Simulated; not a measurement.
Run report: PtSe$_{2}$ (charge +4), geometry relaxation (part 2 of 2)

The same run, continued: PtSe$_{2}$ (P-3m1, 3 atoms in the cell, total charge +4); DFT, r2SCAN, plane waves, PAW, no spin polarisation; cutoff 500 eV, 12×12×6 k-mesh, Gaussian smearing of 0.02 eV. The structure derives from an entry of the Crystallography Open Database. Some settings of this run were made unusual or wrong on purpose.

Geometry of the input (Å; fractional positions):
```
3.6802  0.0000  0.0000
-1.8401  3.1872  0.0000
0.0000  0.0000  5.7569
Pt 0.0000  0.0000  0.0000
Se 0.3333  0.6667  0.2254
Se 0.6667  0.3333  0.7746
```

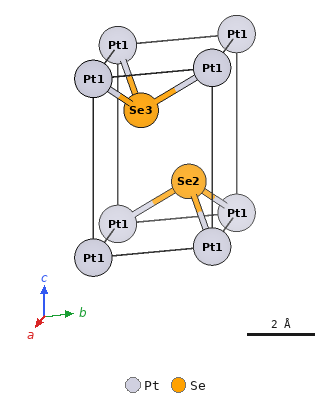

The geometry at step 2 of the log (ball-and-stick view of the cell of the calculation, seen slightly off an axis; atoms are numbered from 1 in the order of the input).

**Output, continued**
```
relax step   4: F+E_penalty+E_count = -23531.70731588 eV  Δ(F+E_penalty+E_count) = -4.170e-2 eV  max|allowed force component| = 1.279e-1 eV/Å  Δτ_max = 0.0009 Å  P = -14.246 GPa  Ω = 67.525 Å³  energy of the carried Pulay correction = +3.323e-16 eV  fix = [volume]  reactions: volume -14.246 GPa  (7 SCF iters, dr2 threshold 3.00e-7 eV, accepted)
Basis set: ecut = 500 eV, 1715 PW (Γ), exchange–correlation on 108×108×180 points (64 copies of the dense FFT grid, shifted against one another)
iter 1 solved again at ethr=3.42e-4 eV; its pass at ethr=3.10e-3 eV (dr2=1.57e-1 eV) is discarded
SCF iter   1: F=—  HF=-23531.647512 eV  |F-HF|=—  |Δ(HF+E_count)|=         —  Δρ=2.02e-2  dr2=1.58e-1  dr2_τ=1.13e-1  ethr=3.42e-4  ⟨swp⟩=1.3  Hψ=14864  notcnv=0
preconditioner: auto → LDOS  [metal: Δε(μ)=0.006 eV  Ē_g=7.571 eV  σ=0.020 eV  W_gap=0.16  n_scr=22 (ndim 8)  ℏωp=19.2 eV  f_vac=0.197  D(μ)=3.39/eV (n_scr^D=36)  β→1.0]
SCF iter   2: F=—  HF=-23531.724828 eV  |F-HF|=—  |Δ(HF+E_count)|=   7.73e-2  Δρ=7.60e-3  dr2=3.55e-2  dr2_τ=1.12e-3  ethr=3.42e-4  ⟨swp⟩=3.0  Hψ=5694  notcnv=0
SCF iter   3: F=—  HF=-23531.716029 eV  |F-HF|=—  |Δ(HF+E_count)|=   8.80e-3  Δρ=1.85e-3  dr2=1.82e-3  dr2_τ=8.00e-4  ethr=7.71e-5  ⟨swp⟩=4.0  Hψ=6055  notcnv=0  defer=7
SCF iter   4: F=—  HF=-23531.716431 eV  |F-HF|=—  |Δ(HF+E_count)|=   4.01e-4  Δρ=1.05e-3  dr2=1.32e-3  dr2_τ=1.24e-4  ethr=3.97e-6  ⟨swp⟩=2.0  Hψ=5524  notcnv=0  defer=10
SCF iter   5: F=—  HF=-23531.716417 eV  |F-HF|=—  |Δ(HF+E_count)|=   1.39e-5  Δρ=5.22e-4  dr2=2.43e-4  dr2_τ=1.57e-6  ethr=2.87e-6  ⟨swp⟩=1.0  Hψ=2798  notcnv=0  defer=10
SCF iter   6: F=—  HF=-23531.716415 eV  |F-HF|=—  |Δ(HF+E_count)|=   1.83e-6  Δρ=1.22e-4  dr2=1.21e-5  dr2_τ=1.27e-7  ethr=5.28e-7  ⟨swp⟩=1.2  Hψ=2825  notcnv=0  defer=10
SCF iter   7: F=—  HF=-23531.716416 eV  |F-HF|=—  |Δ(HF+E_count)|=   1.21e-6  Δρ=2.69e-5  dr2=7.50e-7  dr2_τ=2.33e-8  ethr=2.63e-8  ⟨swp⟩=2.1  Hψ=4052  notcnv=0  defer=10
SCF iter   8: F=-23531.716416 eV  HF=-23531.716416 eV  |F-HF|=5.88e-9  |Δ(HF+E_count)|=   8.84e-8  Δρ=9.67e-6  dr2=4.47e-8  dr2_τ=1.78e-9  ethr=6.52e-10  ⟨swp⟩=5.9  Hψ=12303  notcnv=0
SCF 5 converged in 8 iterations: F = -23531.716416 eV  dr2 = 4.47e-8
relax step   5: F+E_penalty+E_count = -23531.71641606 eV  Δ(F+E_penalty+E_count) = -9.100e-3 eV  max|allowed force component| = 3.986e-2 eV/Å  Δτ_max = 0.0233 Å  P = -15.299 GPa  Ω = 67.525 Å³  fix = [volume]  reactions: volume -15.299 GPa  (8 SCF iters, dr2 threshold 3.00e-7 eV, accepted)
Basis set: ecut = 500 eV, 1727 PW (Γ), exchange–correlation on 108×108×180 points (64 copies of the dense FFT grid, shifted against one another)
iter 1 solved again at ethr=1.28e-5 eV; its pass at ethr=3.10e-3 eV (dr2=5.87e-3 eV) is discarded
SCF iter   1: F=—  HF=-23531.714933 eV  |F-HF|=—  |Δ(HF+E_count)|=         —  Δρ=3.97e-3  dr2=6.48e-3  dr2_τ=4.08e-3  ethr=1.28e-5  ⟨swp⟩=1.8  Hψ=14069  notcnv=0
preconditioner: auto → LDOS  [metal: Δε(μ)=0.006 eV  Ē_g=7.643 eV  σ=0.020 eV  W_gap=0.18  n_scr=22 (ndim 8)  ℏωp=19.2 eV  f_vac=0.202  D(μ)=4.17/eV (n_scr^D=36)  β→1.0]
SCF iter   2: F=—  HF=-23531.717532 eV  |F-HF|=—  |Δ(HF+E_count)|=   2.60e-3  Δρ=1.58e-3  dr2=1.58e-3  dr2_τ=4.11e-5  ethr=1.28e-5  ⟨swp⟩=3.0  Hψ=5665  notcnv=0
SCF iter   3: F=—  HF=-23531.717218 eV  |F-HF|=—  |Δ(HF+E_count)|=   3.15e-4  Δρ=4.32e-4  dr2=2.46e-4  dr2_τ=1.76e-5  ethr=3.44e-6  ⟨swp⟩=2.6  Hψ=4572  notcnv=0
SCF iter   4: F=—  HF=-23531.717221 eV  |F-HF|=—  |Δ(HF+E_count)|=   3.30e-6  Δρ=2.95e-4  dr2=1.05e-4  dr2_τ=2.70e-6  ethr=5.35e-7  ⟨swp⟩=2.0  Hψ=3486  notcnv=0
SCF iter   5: F=—  HF=-23531.717212 eV  |F-HF|=—  |Δ(HF+E_count)|=   9.27e-6  Δρ=4.56e-5  dr2=8.33e-7  dr2_τ=1.09e-6  ethr=2.29e-7  ⟨swp⟩=1.0  Hψ=2801  notcnv=0
SCF iter   6: F=—  HF=-23531.717213 eV  |F-HF|=—  |Δ(HF+E_count)|=   1.10e-6  Δρ=1.07e-5  dr2=1.56e-7  dr2_τ=3.55e-9  ethr=2.44e-10  ⟨swp⟩=6.1  Hψ=14291  notcnv=0
SCF iter   7: F=-23531.717213 eV  HF=-23531.717213 eV  |F-HF|=1.65e-8  |Δ(HF+E_count)|=   2.24e-8  Δρ=3.98e-6  dr2=9.42e-9  dr2_τ=1.01e-9  ethr=2.44e-10  ⟨swp⟩=4.1  Hψ=10177  notcnv=0
SCF 6 converged in 7 iterations: F = -23531.717213 eV  dr2 = 9.42e-9
relax step   6: F+E_penalty+E_count = -23531.71721266 eV  Δ(F+E_penalty+E_count) = -7.966e-4 eV  max|allowed force component| = 5.888e-3 eV/Å  Δτ_max = 0.0045 Å  P = -15.069 GPa  Ω = 67.525 Å³  fix = [volume]  reactions: volume -15.069 GPa  (7 SCF iters, dr2 threshold 1.12e-7 eV, accepted)
Basis set: ecut = 500 eV, 1727 PW (Γ), exchange–correlation on 108×108×192 points (64 copies of the dense FFT grid, shifted against one another)
Initial wavefunctions: pseudopotential atomic-orbital guess (no wavefunctions were taken with the density)
iter 1 solved again at ethr=6.02e-8 eV; its pass at ethr=3.10e-3 eV (dr2=2.77e-5 eV) is discarded
SCF iter   1: F=—  HF=-23531.713780 eV  |F-HF|=—  |Δ(HF+E_count)|=         —  Δρ=5.16e-4  dr2=1.30e-5  dr2_τ=1.59e-5  ethr=6.02e-8  ⟨swp⟩=3.9  Hψ=19539  notcnv=0
preconditioner: auto → LDOS  [metal: Δε(μ)=0.012 eV  Ē_g=7.635 eV  σ=0.020 eV  W_gap=0.33  n_scr=22 (ndim 8)  ℏωp=19.2 eV  f_vac=0.202  D(μ)=4.01/eV (n_scr^D=36)  β→1.0]
SCF iter   2: F=—  HF=-23531.717512 eV  |F-HF|=—  |Δ(HF+E_count)|=   3.73e-3  Δρ=5.33e-5  dr2=3.87e-6  dr2_τ=3.25e-7  ethr=2.83e-8  ⟨swp⟩=3.8  Hψ=6329  notcnv=0
SCF iter   3: F=—  HF=-23531.717509 eV  |F-HF|=—  |Δ(HF+E_count)|=   3.00e-6  Δρ=2.94e-5  dr2=1.11e-6  dr2_τ=1.32e-7  ethr=8.42e-9  ⟨swp⟩=2.2  Hψ=3545  notcnv=0
SCF iter   4: F=—  HF=-23531.717512 eV  |F-HF|=—  |Δ(HF+E_count)|=   2.06e-6  Δρ=1.03e-5  dr2=2.23e-7  dr2_τ=1.46e-8  ethr=2.42e-9  ⟨swp⟩=1.0  Hψ=2804  notcnv=0
SCF iter   5: F=—  HF=-23531.717512 eV  |F-HF|=—  |Δ(HF+E_count)|=   1.70e-7  Δρ=3.98e-6  dr2=2.22e-8  dr2_τ=1.62e-9  ethr=4.84e-10  ⟨swp⟩=2.1  Hψ=3767  notcnv=0
SCF iter   6: F=—  HF=-23531.717512 eV  |F-HF|=—  |Δ(HF+E_count)|=   3.27e-9  Δρ=8.87e-7  dr2=5.69e-10  dr2_τ=4.41e-11  ethr=4.82e-11  ⟨swp⟩=2.6  Hψ=4242  notcnv=0
SCF iter   7: F=-23531.717512 eV  HF=-23531.717512 eV  |F-HF|=1.46e-11  |Δ(HF+E_count)|=  8.00e-11  Δρ=2.82e-7  dr2=6.54e-11  dr2_τ=2.80e-12  ethr=1.00e-12  ⟨swp⟩=5.0  Hψ=10452  notcnv=0
SCF 7 converged in 7 iterations: F = -23531.717512 eV  dr2 = 6.54e-11
relax step   7: F+E_penalty+E_count = -23531.71751173 eV  Δ(F+E_penalty+E_count) = -2.991e-4 eV  max|allowed force component| = 5.776e-3 eV/Å  Δτ_max = 0.0000 Å  P = -15.071 GPa  Ω = 67.525 Å³  fix = [volume]  reactions: volume -15.071 GPa  stress off target by 5.18e-3 GPa on what of the cell is left free  SCF on the basis re-selected at this cell (its energy is not comparable with the rows above)  (7 SCF iters)
basis re-selected at this cell: Δ(F+E_penalty+E_count) = -2.991e-4 eV, ΔP = -0.002 GPa vs the last step (what re-selecting the basis moved, of the pressure what is left beyond the Pulay correction that the steps carried, after the strain that the cell walked since its last selection, with what the two solves' SCF thresholds leave and, on support functions, any second-order correction that the steps lacked; it is no measure of the basis error at this ecutwfc). The dense FFT grid was sized anew with the basis: this SCF ran on 27×27×48 points, the steps before it on 27×27×45, so part of this shift can come from that change (see relax.cell in the input reference). This SCF's stress stands 5.18e-3 GPa from its target on what of the cell is left free (relax.cell.stress_tol is 1.00e-1 GPa) and its largest allowed force component is 5.78e-3 eV/Å (relax.f_tol is 1.00e-2 eV/Å): within both
SCF converged after 7 iterations
Free energy (F): -23531.717512 eV
Harris-Foulkes:  -23531.717512 eV  (|F-HF|=1.46e-11)
Internal energy: -23531.716703 eV  (E = F + TS)
E sigma→0 (E₀):  -23531.717107 eV
Entropy (-TS):   -0.000809 eV (-0.270 meV/atom)
Fermi energy:    8.516724 eV
--- Per-component energies (eV) ---
  E_band       = -1194.520090
  E_kinetic    = 791.317761
  E_local      = -7363.521352  (includes V_loc(G=0)·N_el)
  E_nonlocal   = -982.725982
  E_hartree    = 3356.113502
  E_xc         = -395.747432
  E_vxc        = -477.924069  (∫ρ·V_xc dr)
  E_paw        = -13337.586736  (= ΣΔE_a)
  E_vpaw       = 97.149914  (= ΣTr[D̂ρ^β])
  E_aug_tail   = -0.000271  (compensation charges beyond the density's cutoff)
  E_vtau       = 28.956985  (kinetic-family band-sum trace: ∫τ·v_τ [+ j·A + Jᵃ·Aᵃ] dr)
  E_ewald      = -5595.805157
  E_core_change = -3.761035  (= ΣΔE_core)
  E_smearing   = -0.000809  (= −TS)
  E_closure    = 0.000000  (closes the sum)
  E_deformation_potential = 65.202425  (in the stress; not in F)
  Σ components = -23531.717512   (vs F -23531.717512, Δ=0.00e0)
--- Forces (eV/Å), atoms counted from 1 ---
  atom   1  Pt     0.00000000     0.00000000     0.00000000
  atom   2  Se     0.00000000     0.00000000    -0.00577565
  atom   3  Se     0.00000000     0.00000000     0.00577565
  max |Σ_I F_I| component: 8.41e-30 eV/Å
--- Stress (GPa, compression-positive) ---
      -15.068136       0.000000      -0.000000
       -0.000000     -15.068136       0.000000
        0.000000      -0.000000     -15.075911
  P = ⅓ Tr σ = -15.0707 GPa (-150.707 kbar)
--- Band table (eV; the first three rows and the last of 100) ---
  k-point 0: bands = ["-91.7091", "-45.2741", "-45.2264", "-45.2264", "-40.5612", "-40.5612", "-40.5601", "-40.5601", "-40.5490", "-40.5490", "-40.5480", "-40.5480", "-40.5421", "-40.5417", "-4.7780", "-3.5126", "4.2139", "5.0831", "5.0831", "6.6856", "6.6856", "7.4454", "9.7446", "10.2600", "10.2600", "12.2654", "12.2654", "15.7054"]
  k-point 1: bands = ["-91.7091", "-45.2741", "-45.2264", "-45.2264", "-40.5612", "-40.5612", "-40.5601", "-40.5601", "-40.5490", "-40.5490", "-40.5480", "-40.5480", "-40.5421", "-40.5417", "-4.7379", "-3.5771", "4.3441", "5.0849", "5.0849", "6.6852", "6.6852", "7.4852", "9.4081", "10.2296", "10.2296", "12.3122", "12.3122", "16.0764"]
  k-point 2: bands = ["-91.7091", "-45.2741", "-45.2264", "-45.2264", "-40.5611", "-40.5611", "-40.5601", "-40.5601", "-40.5489", "-40.5489", "-40.5481", "-40.5481", "-40.5420", "-40.5418", "-4.6429", "-3.7199", "4.6286", "5.0884", "5.0884", "6.6845", "6.6845", "7.6411", "8.6869", "10.1721", "10.1721", "12.4030", "12.4030", "16.8212"]
  k-point 99: bands = ["-91.7086", "-45.2721", "-45.2396", "-45.2396", "-40.5604", "-40.5600", "-40.5600", "-40.5592", "-40.5489", "-40.5484", "-40.5484", "-40.5482", "-40.5410", "-40.5410", "-3.2248", "-3.2248", "4.9336", "5.0682", "5.0682", "6.0053", "6.0053", "7.2062", "7.5125", "8.5248", "8.5248", "11.8407", "11.8407", "16.4426"]
--- Relaxed structure (6 steps of the walk, 6 accepted, 1 SCFs on fresh bases) ---
  F+E_penalty+E_count = -23531.71751173 eV   max|allowed force component| = 5.776e-3 eV/Å   (the final SCF, on the basis selected at the relaxed cell)
  cell:  # Å, volume = 67.5248 Å³
    - [3.533775448593939, -1.856611773842797e-33, 2.610860306966434e-34]
    - [-1.7668877242969696, 3.060339309752102, 4.890430673567995e-18]
    - [4.084109062226718e-34, 8.833446241439022e-18, 6.243885602855049]
  atoms:
    - { symbol: Pt, position: [-1.3236999040896585e-33, 2.366755630700755e-34, -2.4043686147797575e-18] }
    - { symbol: Se, position: [0.3333333333333332, 0.6666666666666664, 0.25392578587022] }
    - { symbol: Se, position: [0.6666666666666666, 0.3333333333333332, 0.74607421412978] }
```

**Trajectory as extended XYZ (Å, eV, eV/Å), 7 frames, from step=1 to step=7**
```
3
Lattice="3.6802 0.0000 0.0000 -1.8401 3.1872 0.0000 0.0000 0.0000 5.7569" Properties=species:S:1:pos:R:3:forces:R:3 step=1 energy=-23531.48871 pressure_GPa=-6.69
Pt    0.0000    0.0000    0.0000    0.0000   0.0000   0.0000
Se    0.0000    2.1248    1.2977    0.0000   0.0000   1.3144
Se    1.8401    1.0624    4.4592    0.0000   0.0000  -1.3144
3
Lattice="3.7468 0.0000 0.0000 -1.8734 3.2448 0.0000 0.0000 0.0000 5.5542" Properties=species:S:1:pos:R:3:forces:R:3 step=2 energy=-23531.58096 pressure_GPa=-17.28
Pt    0.0000    0.0000    0.0000    0.0000   0.0000   0.0000
Se    0.0000    2.1632    1.4401    0.0000   0.0000  -0.6212
Se    1.8734    1.0816    4.1141    0.0000   0.0000   0.6212
3
Lattice="3.6824 0.0000 0.0000 -1.8412 3.1891 0.0000 0.0000 0.0000 5.7499" Properties=species:S:1:pos:R:3:forces:R:3 step=3 energy=-23531.66562 pressure_GPa=-14.81
Pt    0.0000    0.0000    0.0000    0.0000   0.0000   0.0000
Se    0.0000    2.1261    1.4421    0.0000   0.0000  -0.0687
Se    1.8412    1.0630    4.3078    0.0000   0.0000   0.0687
3
Lattice="3.5944 0.0000 0.0000 -1.7972 3.1128 0.0000 0.0000 0.0000 6.0352" Properties=species:S:1:pos:R:3:forces:R:3 step=4 energy=-23531.70732 pressure_GPa=-14.25
Pt    0.0000    0.0000    0.0000    0.0000   0.0000   0.0000
Se    0.0000    2.0752    1.5128    0.0000   0.0000   0.1279
Se    1.7972    1.0376    4.5224    0.0000   0.0000  -0.1279
3
Lattice="3.5199 0.0000 0.0000 -1.7600 3.0483 0.0000 0.0000 0.0000 6.2931" Properties=species:S:1:pos:R:3:forces:R:3 step=5 energy=-23531.71642 pressure_GPa=-15.30
Pt    0.0000    0.0000    0.0000    0.0000   0.0000   0.0000
Se    0.0000    2.0322    1.6029    0.0000   0.0000  -0.0399
Se    1.7600    1.0161    4.6902    0.0000   0.0000   0.0399
3
Lattice="3.5338 0.0000 0.0000 -1.7669 3.0603 0.0000 0.0000 0.0000 6.2439" Properties=species:S:1:pos:R:3:forces:R:3 step=6 energy=-23531.71721 pressure_GPa=-15.07
Pt    0.0000    0.0000    0.0000    0.0000   0.0000   0.0000
Se    0.0000    2.0402    1.5855    0.0000   0.0000  -0.0059
Se    1.7669    1.0201    4.6584    0.0000   0.0000   0.0059
3
Lattice="3.5338 0.0000 0.0000 -1.7669 3.0603 0.0000 0.0000 0.0000 6.2439" Properties=species:S:1:pos:R:3:forces:R:3 step=7 energy=-23531.71751 pressure_GPa=-15.07
Pt    0.0000    0.0000    0.0000    0.0000   0.0000   0.0000
Se    0.0000    2.0402    1.5855    0.0000   0.0000  -0.0058
Se    1.7669    1.0201    4.6584    0.0000   0.0000   0.0058
```

**Outcome**

- outcome: converged
- space group (tolerance 0.01 Å): P-3m1 (164)
- electrons treated: 46
- free energy: −23531.7175 eV
- Fermi energy: 8.517 eV
- gap on the k-point mesh: none (metallic)
- pressure: −15.07 GPa
- final volume: 67.52 Å³
- largest force (length of the vector) at the end: 0.006 eV/Å
- final cell: a = 3.534 Å, b = 3.534 Å, c = 6.244 Å, α = 90.00°, β = 90.00°, γ = 120.00°
- hardware: 1 thread of Arm Neoverse V2, 24 GiB of memory available, shared host
- wall time: 2.6 min
- peak memory: 0.63 GiB

The input was spoiled on purpose: a charge that the system can't hold (`total_charge`). So large a charge makes the cell unphysical, and its energy depends on the uniform background. The program still converged; that alone doesn't make its numbers results for the intended system. The cell is charged and computed with a neutralising background, so its energy and pressure depend on the cell and aren't those of a real crystal.
